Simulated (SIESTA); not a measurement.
**Energy of Al₂O₃ along an even scaling of the cell**

System: Al₂O₃ (P-3m1, 5 atoms in the cell).
Method: Kohn-Sham DFT of a periodic cell, PBE, PseudoDojo 0.4 standard, converted to PSML, no spin polarisation (SIESTA 5.4.2).

The 7 runs differ only in the geometry, by an even scaling of the cell at fixed fractional positions. The structure derives from a Materials Project entry.

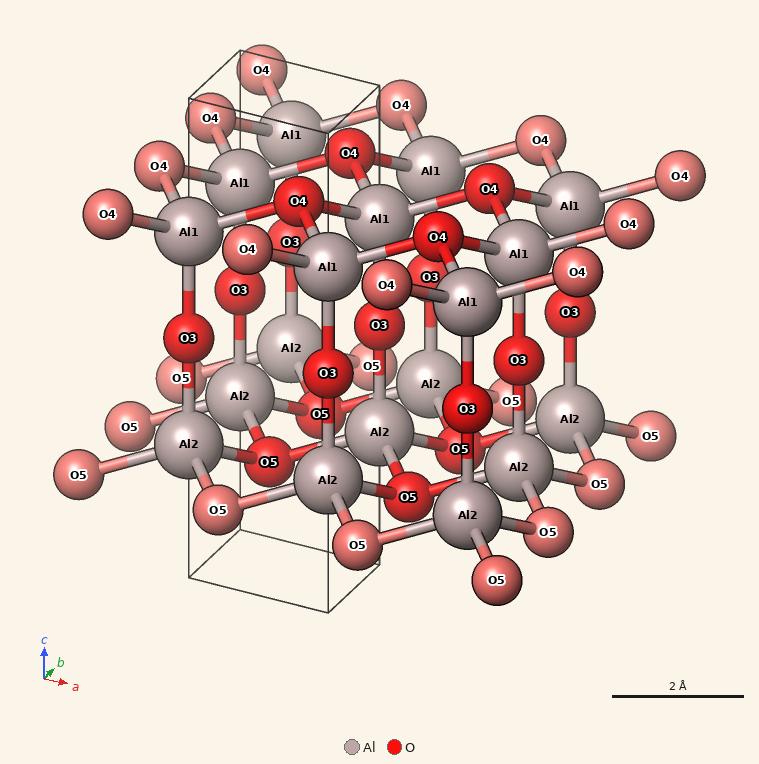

Figure 1. The structure of run 4 (ball-and-stick view of the cell of the calculation, repeated 2 × 2 × 1, seen slightly off an axis; neighbours outside the cell are drawn fainter; atoms are numbered from 1 in the order of the input).

**Input of run 4**
```
SystemName                      Al2O3
SystemLabel                     Al2O3
NumberOfSpecies                 2
NumberOfAtoms                   5
%block ChemicalSpeciesLabel
  1  13 Al
  2   8 O
%endblock ChemicalSpeciesLabel

LatticeConstant                 1.0 Ang
%block LatticeVectors
     3.0174825440     0.0000000000     0.0000000000
    -1.5087412720     2.6132165386     0.0000000000
     0.0000000000     0.0000000000     7.5746360022
%endblock LatticeVectors
AtomicCoordinatesFormat         Fractional
%block AtomicCoordinatesAndAtomicSpecies
     0.0000000000     0.0000000000     0.7220490000  1  Al
     0.0000000000     0.0000000000     0.2779510000  1  Al
     0.0000000000     0.0000000000     0.5000000000  2  O
     0.6666666667     0.3333333333     0.8005460000  2  O
     0.3333333333     0.6666666667     0.1994540000  2  O
%endblock AtomicCoordinatesAndAtomicSpecies

%block kgrid.MonkhorstPack
   10   0   0  0.0
    0  10   0  0.0
    0   0   4  0.0
%endblock kgrid.MonkhorstPack
XC.Functional                   GGA
XC.Authors                      PBE
PAO.BasisSize                   DZP
PAO.EnergyShift                 0.003 Ry
Mesh.Cutoff                     800 Ry
OccupationFunction              FD
ElectronicTemperature           0.05 eV
MaxSCFIterations                120
SCF.MustConverge                false
SCF.Mixer.Method                Pulay
SCF.Mixer.Weight                0.25
SCF.Mixer.History               8
SCF.DM.Tolerance                5.0e-05
SCF.H.Tolerance                 1.0e-03 eV
WriteForces                     true
Charge.Mulliken                 end
Charge.Hirshfeld                end
Charge.Voronoi                  end
SaveRho                         true
SaveElectrostaticPotential      true
```

Command:
```bash
siesta Al2O3.fdf > Al2O3.out 2>&1
```

Lattice vectors (Å) and fractional positions of run 4:
```
   3.017483    0.000000    0.000000
  -1.508741    2.613217    0.000000
   0.000000    0.000000    7.574636
Al  0.000000  0.000000  0.722049
Al  0.000000  0.000000  0.277951
O   0.000000  0.000000  0.500000
O   0.666667  0.333333  0.800546
O   0.333333  0.666667  0.199454
```

Run 6 has the same physical settings and fractional positions; its lattice vectors (Å) are:
```
   3.057191    0.000000    0.000000
  -1.528595    2.647605    0.000000
   0.000000    0.000000    7.674314
```

**Results, with one run withheld**

| run | volume per atom (Å³) | free energy per atom, from the lowest run given (meV) | pressure (GPa) | gap on the mesh (eV) |
| --- | --- | --- | --- | --- |
| 1 | 11.229 | 26.62 | 11.75 | 2.64 |
| 2 | 11.468 | 12.18 | 7.69 | 2.48 |
| 3 | 11.707 | 3.51 | 4.03 | 2.33 |
| 4 | 11.946 | 0.00 | 0.74 | 2.18 |
| 5 | 12.185 | 1.13 | −2.20 | 2.03 |
| 6 | 12.424 | ? | ? | ? |
| 7 | 12.662 | 15.49 | −7.23 | 1.76 |

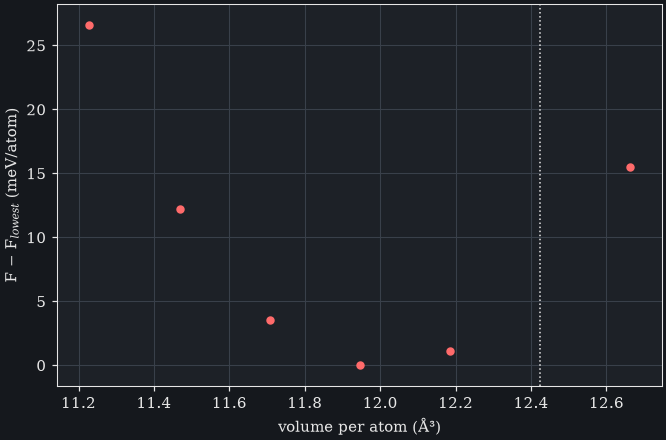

Figure 2. Free energy per atom of the runs given; the dotted line marks run 6.

Estimate the energy of run 6 from the others.

A cubic polynomial in V^(−2/3) (the Birch–Murnaghan form), fitted to the 6 runs given, misses them by at most 0.01 meV per atom. With x = V^(−2/3) − 0.19238 Å⁻², it reads F = 0.80532 + 1154.6 x + 3.545e+05 x² + 2.9836e+05 x³ (meV per atom). At run 6 it gives 6.45 meV per atom, and the run itself gives 6.44. The slope of the fit gives a pressure −dF/dV of −4.87 GPa there, and the run prints −4.85 GPa. The fit has its minimum at 12.004 Å³ per atom, where V d²F/dV² gives 152 GPa. Cell shape and fractional positions are held, so this is the stiffness under even scaling; the relaxed bulk modulus wasn't computed and can be far lower in a crystal of layers, chains or molecules like this one. The gap on the mesh goes, without turning, from 2.64 eV in run 1 to 1.76 eV in run 7; run 6 has 1.89 eV. These are gaps of this functional on this mesh, which can miss the band edges; they aren't the measured gap.

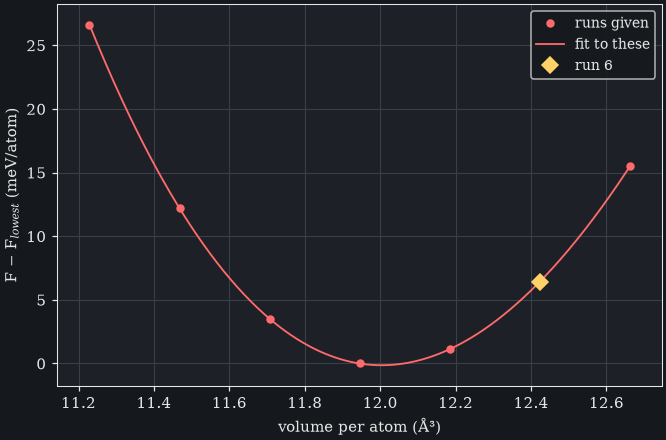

Figure 3. The fit and the withheld run.

**Some lines of the output (run 6)**
```
[...]
outcell: Cell volume (Ang**3)        :     62.1177
stepf: Fermi-Dirac step function
siesta: Etot    =     -1475.517588
siesta: FreeEng =     -1475.517588
        iscf     Eharris(eV)        E_KS(eV)     FreeEng(eV)     dDmax    Ef(eV) dHmax(eV)
siesta: E_KS(eV) =            -1481.9648
siesta: E_KS - E_eggbox =     -1481.9648
siesta: Etot    =     -1481.964755
siesta: FreeEng =     -1481.964755
siesta:         Fermi =      -6.013363
siesta: Cell volume =         62.117686 Ang**3
    Orbital volume contribution        =           4.553531 eV
```

Notes: Points of doubt noted for this run: mulliken charges of long orbitals. With a small basis of atomic orbitals these values can differ much from converged plane-wave results.

Timing: 7 timed runs behind this (PBE single point; inputs of 5 atoms) took 2.5 to 3 min of wall time each (median 2.7 min), on one thread of Arm Neoverse V2. The hosts were shared, so the times are rough.
